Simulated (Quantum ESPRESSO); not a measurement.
**Run report: As, band-structure run (part 2 of 2)**

As (R-3m, 2 atoms in the cell); Kohn-Sham DFT of a periodic cell, LDA, GBRV 1.5 LDA, no spin polarisation (Quantum ESPRESSO 7.5); cutoff 612.26 eV, 9×9×9 k-mesh, fermi-dirac of 0.05 eV. The structure derives from an entry of the Crystallography Open Database.

Geometry of the input (Å; fractional positions):
```
1.8808  1.0859  3.5141
-1.8808  1.0859  3.5141
0.0000  -2.1718  3.5141
As 0.2260  0.2260  0.2260
As 0.7740  0.7740  0.7740
```

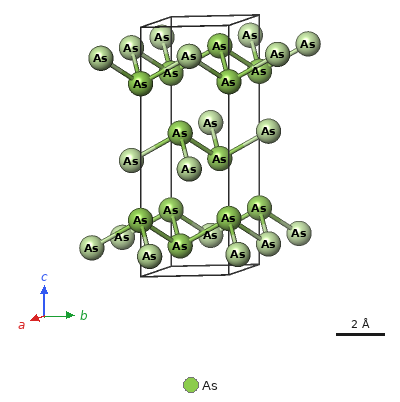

Figure 1. The structure (ball-and-stick view of the cell 3 times as large as that of the calculation, set on its symmetry axes, seen slightly off an axis; neighbours outside the cell are drawn fainter).

What the program printed, continued:
```
     iteration #  6     ecut=    45.00 Ry     beta= 0.50
     Davidson diagonalization with overlap
     ethr =  1.36E-09,  avg # of iterations =  3.8

     total energy              =     -79.61012750 Ry
     estimated scf accuracy    <          5.9E-09 Ry

     iteration #  7     ecut=    45.00 Ry     beta= 0.50
     Davidson diagonalization with overlap
     ethr =  5.92E-11,  avg # of iterations =  4.4

     End of self-consistent calculation

          k = 0.0000 0.0000 0.0000 (  1509 PWs)   bands (ev):

    -7.8001   1.3835   4.8312   5.2779   5.2779   8.8695  10.1901  10.1901
    14.2339  14.2340

          k = 0.0000-0.1444 0.0446 (  1495 PWs)   bands (ev):

    -7.6353   0.8287   4.8302   5.1504   5.2456   9.1459   9.8863  10.0748
    13.2793  14.0204

          k = 0.0000-0.2888 0.0892 (  1488 PWs)   bands (ev):

    -7.1460  -0.4981   4.5584   4.8699   5.6584   8.6614   9.4472   9.6280
    13.2036  13.8553

          k = 0.0000-0.4332 0.1339 (  1491 PWs)   bands (ev):

    -6.3547  -2.0769   4.4544   4.6044   6.1527   7.8330   8.5130   9.0812
    14.0993  15.2320

          k = 0.0000-0.5776 0.1785 (  1485 PWs)   bands (ev):

    -5.3723  -3.5095   4.4535   4.4891   6.6526   7.1765   7.7722   8.7462
    15.4852  17.1988

          k =-0.1250-0.0722 0.0892 (  1496 PWs)   bands (ev):

    -7.6006   0.7119   4.4609   4.9199   5.9077   8.9922   9.4296  10.5450
    13.2822  14.2880

          k =-0.1250-0.2166 0.1339 (  1489 PWs)   bands (ev):

    -7.2410  -0.1719   3.9959   4.5367   6.3016   8.4521   9.7423  10.4404
    12.6613  14.4186

          k =-0.1250-0.3610 0.1785 (  1484 PWs)   bands (ev):

    -6.5710  -1.5239   3.7722   4.0835   6.2344   8.2893   9.6591   9.8468
    12.9140  15.2709

          k =-0.1250-0.5054 0.2231 (  1476 PWs)   bands (ev):

    -5.6421  -2.9749   3.5969   3.9971   6.0371   8.2119   8.6930   9.7204
    14.6024  16.4541

          k =-0.1250 0.6498-0.1339 (  1485 PWs)   bands (ev):

    -4.9846  -3.7971   3.3987   4.3648   5.9766   7.9904   8.0501   9.8660
    15.4485  16.9417

          k =-0.1250 0.5054-0.0892 (  1483 PWs)   bands (ev):

    -5.8511  -2.6832   3.4342   4.7983   5.9680   7.7469   8.1395  10.1547
    14.0015  15.5644

          k =-0.1250 0.3610-0.0446 (  1485 PWs)   bands (ev):

    -6.7364  -1.2116   3.7572   5.0868   5.7245   8.1274   8.7162  10.3432
    12.8574  14.5480

          k =-0.1250 0.2166 0.0000 (  1499 PWs)   bands (ev):

    -7.3437   0.0949   4.3676   5.2137   5.2903   8.9654   9.3666  10.1974
    12.6071  14.0624

          k =-0.2501-0.1444 0.1785 (  1487 PWs)   bands (ev):

    -7.0195  -0.4155   3.3710   4.2010   5.7468   9.0104   9.5217  11.2903
    13.0664  15.3010

          k =-0.2501-0.2888 0.2231 (  1482 PWs)   bands (ev):

    -6.4929  -1.2394   2.9029   3.7094   5.0719   9.6884  10.0978  11.1282
    12.5684  16.4780

          k =-0.2501-0.4332 0.2677 (  1477 PWs)   bands (ev):

    -5.6948  -2.4225   2.4321   3.4869   4.7851  10.1041  10.3127  10.9541
    12.5249  17.5343

          k =-0.2501 0.7220-0.0892 (  1474 PWs)   bands (ev):

    -4.7632  -3.6081   2.0533   3.8357   4.7918   9.2705   9.7288  11.5781
    14.0977  16.2012

          k =-0.2501 0.5776-0.0446 (  1476 PWs)   bands (ev):

    -5.0913  -3.2997   2.0795   4.5152   5.0345   8.6051   8.9094  11.7473
    14.2549  16.2813

          k =-0.2501 0.4332 0.0000 (  1464 PWs)   bands (ev):

    -6.0302  -2.1864   2.6473   5.2009   5.3847   8.0928   8.4565  11.3588
    12.9642  15.6719

          k =-0.3751-0.2166 0.2677 (  1484 PWs)   bands (ev):

    -6.1335  -1.4689   2.2658   3.5653   4.0697   9.0224  11.5850  12.0777
    13.5326  17.2616

          k =-0.3751-0.3610 0.3123 (  1474 PWs)   bands (ev):

    -5.5332  -2.1657   1.7313   3.2396   3.7950   9.4760  11.8092  12.7111
    13.1055  18.3888

          k =-0.3751 0.7942-0.0446 (  1475 PWs)   bands (ev):

    -4.7751  -3.1144   1.2598   3.4205   3.8244  10.5759  10.9366  12.3019
    13.3913  17.0004

          k =-0.3751 0.6498 0.0000 (  1474 PWs)   bands (ev):

    -4.1449  -3.9881   1.3080   4.0774   4.0796   9.8421   9.9735  13.1138
    13.8338  15.2195

          k =-0.5002-0.2888 0.3570 (  1478 PWs)   bands (ev):

    -5.2299  -2.3410   1.4461   3.2131   3.2140   8.7358  12.6472  14.0028
    14.0966  17.9609

          k =-0.5002 0.8664 0.0000 (  1478 PWs)   bands (ev):

    -4.9324  -2.6916   1.1924   3.2288   3.2565   9.3443  12.1864  13.3574
    14.3654  18.3028

          k = 0.0000-0.0000 0.1339 (  1493 PWs)   bands (ev):

    -7.6946   0.7086   5.2931   5.2931   5.3203   8.9374   9.8812   9.8812
    14.1549  14.3815

          k = 0.0000-0.1444 0.1785 (  1493 PWs)   bands (ev):

    -7.4624   0.0686   4.1578   5.3774   6.2968   8.7379   9.2815  10.2920
    13.6846  14.1365

          k = 0.0000-0.2888 0.2231 (  1488 PWs)   bands (ev):

    -6.9127  -1.0343   3.3362   5.1022   7.0075   7.8477   8.9365  10.6942
    13.2980  14.7856

          k = 0.0000-0.4332 0.2677 (  1483 PWs)   bands (ev):

    -6.0778  -2.4249   3.1415   4.6802   6.8920   7.4941   8.8215   9.9062
    14.7687  16.3232

          k = 0.0000 0.7220-0.0892 (  1488 PWs)   bands (ev):

    -5.1553  -3.6436   3.4518   4.3305   6.0880   7.9090   8.9616   9.0112
    15.1386  17.0342

          k = 0.0000 0.5776-0.0446 (  1479 PWs)   bands (ev):

    -5.5169  -3.1716   4.0968   4.1670   5.4394   8.1677   8.6131   9.3751
    13.5907  17.8633

          k = 0.0000 0.4332 0.0000 (  1484 PWs)   bands (ev):

    -6.4621  -1.7084   4.2303   4.6731   5.1078   8.1043   8.9901  10.0062
    12.8656  15.6419

          k = 0.0000 0.2888 0.0446 (  1494 PWs)   bands (ev):

    -7.1834  -0.2303   4.3615   4.5071   5.6809   8.4407   9.3825  10.5991
    12.8722  14.1923

          k =-0.1250-0.0722 0.2231 (  1492 PWs)   bands (ev):

    -7.3637  -0.2288   4.2345   4.7692   6.7738   8.3661   9.5435  10.3556
    13.4791  14.7181

          k =-0.1250-0.2166 0.2677 (  1488 PWs)   bands (ev):

    -6.9499  -0.8883   3.2235   4.5097   6.5944   8.6470   9.5938  10.8372
    13.1659  15.3111

          k =-0.1250-0.3610 0.3123 (  1487 PWs)   bands (ev):

    -6.2435  -1.9302   2.6295   3.8746   6.4652   8.4193   9.9358  11.1722
    13.0435  16.6830

          k =-0.1250 0.7942-0.0446 (  1481 PWs)   bands (ev):

    -5.3307  -3.1499   2.7003   3.2826   6.3012   8.0417  10.3149  10.4738
    14.5423  15.5839

          k =-0.1250 0.6498 0.0000 (  1484 PWs)   bands (ev):

    -5.0116  -3.5237   2.9570   3.2915   5.8944   8.0834   9.6404  10.5826
    13.9204  17.0445

          k =-0.1250 0.5054 0.0446 (  1477 PWs)   bands (ev):

    -5.8996  -2.3660   3.0025   4.2161   5.2772   8.5099   9.1405  10.5673
    13.2424  16.1705

          k =-0.1250 0.3610 0.0892 (  1483 PWs)   bands (ev):

    -6.7084  -1.0818   3.4525   4.5536   5.4163   8.5783   9.4473  10.5330
    12.6182  15.3041

          k =-0.2501-0.1444 0.3123 (  1488 PWs)   bands (ev):

    -6.6845  -1.1092   2.7795   4.0453   5.3975   9.5695  10.2863  11.2132
    13.3065  16.7517

          k =-0.2501-0.2888 0.3570 (  1485 PWs)   bands (ev):

    -6.1366  -1.6955   2.1424   3.2596   5.2126   9.7131  10.8869  11.7133
    13.2949  17.2640

          k =-0.2501 0.8664 0.0000 (  1479 PWs)   bands (ev):

    -5.3585  -2.6364   1.9228   2.4723   5.4372   9.4841  11.4272  12.0896
    12.9181  16.3781

          k =-0.2501 0.7220 0.0446 (  1476 PWs)   bands (ev):

    -4.5832  -3.5789   1.7225   2.6906   5.5999   8.7049  11.1349  12.1627
    14.0163  15.2034

          k =-0.2501 0.5776 0.0892 (  1471 PWs)   bands (ev):

    -5.0877  -3.1368   1.8852   3.5794   5.4401   8.2603  10.3064  11.7733
    13.7944  16.5864

          k =-0.2501 0.4332 0.1339 (  1472 PWs)   bands (ev):

    -5.9416  -2.2530   2.6663   4.6512   4.8991   8.6259   9.4394  11.0876
    12.7800  16.1745

          k =-0.3751-0.2166 0.4016 (  1483 PWs)   bands (ev):

    -5.7811  -1.8732   1.4857   3.4938   4.0829   9.2145  12.0102  12.9568
    13.7877  18.1203

          k =-0.3751 0.9386 0.0446 (  1480 PWs)   bands (ev):

    -5.2353  -2.4379   1.2377   2.6934   4.3953   9.5563  11.5381  13.6709
    13.8361  17.4999

          k =-0.3751 0.7942 0.0892 (  1476 PWs)   bands (ev):

    -4.6034  -3.2372   1.1784   2.4969   4.8216   9.6970  11.4385  13.0929
    13.6613  15.9211

          k =-0.3751 0.6498 0.1339 (  1479 PWs)   bands (ev):

    -4.1287  -4.0066   1.4041   3.2320   5.0988   8.5087  11.4881  12.6663
    14.0523  14.7968

          k =-0.3751 0.5054 0.1785 (  1479 PWs)   bands (ev):

    -4.9679  -3.4895   2.2616   4.4826   4.8561   8.0186  10.0906  11.1088
    14.3395  16.7042

          k = 0.6252 0.3610-0.3123 (  1471 PWs)   bands (ev):

    -5.0551  -2.5972   1.1772   3.2597   3.4925   8.9338  12.2576  13.8639
    14.3328  18.3953

          k = 0.6252 0.2166-0.2677 (  1478 PWs)   bands (ev):

    -4.9581  -2.8128   1.4280   2.7770   4.0738   9.4226  11.3033  13.5441
    13.7804  17.5865

          k = 0.6252 0.0722-0.2231 (  1477 PWs)   bands (ev):

    -4.9648  -3.0727   1.6292   3.2576   4.6006   9.1967  11.3281  12.1002
    13.0995  16.9229

          k = 0.5002 0.2888-0.2231 (  1477 PWs)   bands (ev):

    -5.4163  -2.4125   2.0816   3.3809   3.5358   8.9086  11.8459  12.3989
    13.3287  18.3040

          k = 0.5002 0.1444-0.1785 (  1480 PWs)   bands (ev):

    -5.7821  -2.1511   2.4394   3.6316   4.2011   9.3933  10.7826  11.0113
    13.2318  17.2009

          k = 0.3751 0.2166-0.1339 (  1485 PWs)   bands (ev):

    -6.3821  -1.4421   3.3983   3.8315   4.5079   9.0100   9.8557  11.1993
    12.8604  16.3407

          k = 0.0000-0.0000 0.2677 (  1493 PWs)   bands (ev):

    -7.3947  -0.5740   5.3436   5.3436   6.0189   9.1034   9.2029   9.2029
    13.8047  14.9923

          k = 0.0000-0.1444 0.3123 (  1488 PWs)   bands (ev):

    -7.1119  -1.0592   3.8245   5.4865   7.1890   8.1690   8.6329  10.4548
    14.1138  14.7095

          k = 0.0000-0.2888 0.3570 (  1495 PWs)   bands (ev):

    -6.5309  -1.7190   2.4984   5.0025   6.9496   8.2368   8.8319  11.6519
    14.0503  15.2263

          k = 0.0000 0.8664 0.0000 (  1480 PWs)   bands (ev):

    -5.7069  -2.6826   1.9967   4.3763   5.9219   8.7494   9.3101  11.7352
    14.9223  15.3068

          k = 0.0000 0.7220 0.0446 (  1470 PWs)   bands (ev):

    -4.9932  -3.4768   2.2642   3.9206   5.0537   8.9910   9.8774  11.0026
    13.5199  17.1528

          k = 0.0000 0.5776 0.0892 (  1477 PWs)   bands (ev):

    -5.5296  -2.7514   3.0062   3.7318   4.3595   9.0129  10.3448  10.5443
    12.7658  18.4283

          k =-0.1250-0.0722 0.3570 (  1486 PWs)   bands (ev):

    -6.9709  -1.3969   4.1590   4.7491   6.8456   8.3425   9.7535   9.8472
    13.6123  15.7073

          k =-0.1250-0.2166 0.4016 (  1492 PWs)   bands (ev):

    -6.5381  -1.7759   2.8166   4.2933   6.7150   8.4663  10.0586  11.0077
    13.8009  16.4551

          k =-0.1250 0.9386 0.0446 (  1487 PWs)   bands (ev):

    -5.8522  -2.3417   1.8420   3.4389   6.7327   8.1622  10.7783  12.1603
    14.0036  15.7062

          k =-0.1250 0.7942 0.0892 (  1477 PWs)   bands (ev):

    -5.0627  -3.1227   1.7038   2.8276   5.9946   8.5116  11.0067  12.3691
    14.0888  15.0645

          k =-0.1250 0.6498 0.1339 (  1475 PWs)   bands (ev):

    -5.0023  -3.1351   2.1126   2.7576   5.0671   8.9981  10.7349  11.7262
    13.6222  17.1838

          k =-0.2501-0.1444 0.4462 (  1477 PWs)   bands (ev):

    -6.2724  -1.9546   2.3875   4.0774   5.3499   9.7610  10.6166  11.2859
    13.4480  18.1125

          k =-0.2501 1.0108 0.0892 (  1485 PWs)   bands (ev):

    -5.7642  -2.2505   1.6606   3.0244   5.7356   9.3269  11.0848  12.3960
    13.9713  16.6392

          k =-0.2501 0.8664 0.1339 (  1484 PWs)   bands (ev):

    -5.0864  -2.8108   1.5336   1.9539   6.2189   8.6736  12.0358  12.5034
    14.1815  15.2839

          k =-0.2501 0.7220 0.1785 (  1479 PWs)   bands (ev):

    -4.5266  -3.4165   1.4613   2.1180   5.7411   8.5981  11.8563  12.8587
    14.1960  14.8612

          k = 0.7503 0.4332-0.2677 (  1478 PWs)   bands (ev):

    -5.4703  -2.4210   1.1479   3.6317   4.4710   9.6209  11.2271  13.4503
    13.6788  17.4096

          k = 0.7503 0.2888-0.2231 (  1476 PWs)   bands (ev):

    -5.0279  -2.8380   1.1958   2.5818   5.2049   9.3881  11.0259  13.6619
    14.0322  15.9955

          k = 0.6252 0.3610-0.1785 (  1477 PWs)   bands (ev):

    -4.9645  -3.0541   1.4477   3.5135   4.1662   9.2972  11.1110  13.0313
    13.1947  17.4755

          k =-0.0000 0.0000 0.4016 (  1478 PWs)   bands (ev):

    -6.9683  -1.7948   5.4285   5.4285   6.4032   8.5350   8.5350   9.1837
    14.2581  16.0865

          k =-0.0000-0.1444 0.4462 (  1481 PWs)   bands (ev):

    -6.6806  -2.0890   3.7510   5.3811   7.2774   8.0564   8.3997  10.5055
    14.5823  15.7674

          k =-0.0000 1.0108 0.0892 (  1487 PWs)   bands (ev):

    -6.1367  -2.3297   2.1284   4.6520   6.1930   9.1677   9.2377  12.0373
    14.9350  16.0725

          k =-0.0000 0.8664 0.1339 (  1471 PWs)   bands (ev):

    -5.4278  -2.7343   1.3073   3.9551   5.1035   9.6064  10.2229  13.1774
    13.8645  15.7825

          k =-0.1250-0.0722 0.4908 (  1476 PWs)   bands (ev):

    -6.5571  -2.3268   4.0255   4.8767   6.7318   8.4143   9.1016  10.1630
    14.2298  17.0173

          k =-0.1250 1.0829 0.1339 (  1483 PWs)   bands (ev):

    -6.1864  -2.4244   2.6741   4.0592   6.9987   7.9952  10.5265  11.1922
    14.4121  16.1947

          k =-0.1250 0.9386 0.1785 (  1481 PWs)   bands (ev):

    -5.6212  -2.5291   1.5390   3.0974   6.3537   8.6369  11.2535  12.5561
    14.4291  15.3242

          k = 0.8753 0.5054-0.2231 (  1479 PWs)   bands (ev):

    -6.0067  -2.4703   2.1350   4.2963   5.6411   9.6844   9.8927  11.9426
    14.0068  16.9729

          k = 0.0000-0.0000 0.5354 (  1466 PWs)   bands (ev):

    -6.6011  -2.5869   5.5069   5.5069   6.5447   8.1256   8.1256   9.1469
    15.1214  17.4747

          k = 0.0000 1.1551 0.1785 (  1480 PWs)   bands (ev):

    -6.4086  -2.6159   3.8512   5.1222   6.8977   8.3028   8.6019  10.3821
    14.9590  17.1988

     the Fermi energy is     7.2557 ev

!    total energy              =     -79.61012751 Ry
     estimated scf accuracy    <          2.0E-10 Ry
     smearing contrib. (-TS)   =      -0.00011098 Ry
     internal energy E=F+TS    =     -79.61001653 Ry

     The total energy is F=E-TS. E is the sum of the following terms:
     one-electron contribution =       7.69818243 Ry
     hartree contribution      =       1.46232169 Ry
     xc contribution           =     -62.17701712 Ry
     ewald contribution        =     -26.59350353 Ry

     convergence has been achieved in   7 iterations

     Forces acting on atoms (cartesian axes, Ry/au):

     atom    1 type  1   force =     0.00000000    0.00000000    0.01352165
     atom    2 type  1   force =    -0.00000000   -0.00000000   -0.01352165

     Total force =     0.019123     Total SCF correction =     0.000007

     Computing stress (Cartesian axis) and pressure

          total   stress  (Ry/bohr**3)                   (kbar)     P=       -8.33
  -0.00004130   0.00000000  -0.00000000           -6.08        0.00       -0.00
  -0.00000000  -0.00004130  -0.00000000           -0.00       -6.08       -0.00
   0.00000000  -0.00000000  -0.00008722            0.00       -0.00      -12.83

=------------------------------------------------------------------------------=
   JOB DONE.
=------------------------------------------------------------------------------=
```

Key numbers:

- outcome: converged
- space group (tolerance 0.01 Å): R-3m (166)
- electrons treated: 10
- free energy: −1083.1510 eV
- Fermi energy of the self-consistent step: 7.256 eV
- gap on the k-point mesh: none (metallic)
- pressure: −0.83 GPa
- largest force (length of the vector): 0.348 eV/Å
- hardware: 2 threads of Arm Neoverse V2, 112 GiB of memory available, shared host
- wall time: 29 s (CPU time 58 s)
- peak memory: 0.22 GiB
